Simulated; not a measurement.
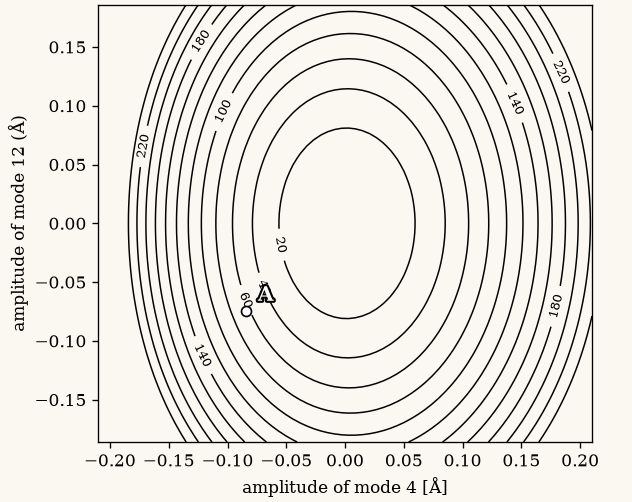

Nb₂O₅ (C2/m, No. 12; 7 atoms in the cell). The energy is mapped over two normal modes frozen in (zone-centre modes of the 7-atom cell of this scan). The first coordinate is: amplitude of mode 4 (119 cm⁻¹), largest displacement; the second: amplitude of mode 12 (294 cm⁻¹), largest displacement. Nothing is relaxed (the cell and all other modes fixed). Grid: 11 × 11 points; 66 points were computed and 55 follow by symmetry. Points are written as (first, second). Energies are in meV per cell, from the lowest grid point. Theory: DFT PBEsol, scalar-relativistic, plane waves, PAW. Settings: cutoff 520 eV, k-mesh 8×8×8, gaussian smearing 0.05 eV, no spin polarisation.

In the figure: contour lines labelled in meV (none above 240), the point A. Between grid points the surface is interpolated.

Is A at rest? If not, where is it pushed?

A, at (−0.084 Å, −0.074 Å), is not a stationary point. The computed force is 1100 meV for each Å towards larger values of the first coordinate and 480 meV for each Å towards larger values of the second coordinate.

PAW datasets: the set soft_1.

Time and hardware: the run behind this (7 atoms in its input) needed 16 min on 4 threads of Arm Neoverse V2. The command was `dft run input.yaml --threads 4 --pin off --max-ram 8192MiB --backend cpu --events-out ev --progress --plain --runs-dir out`. The host was shared, and the program was a development build.
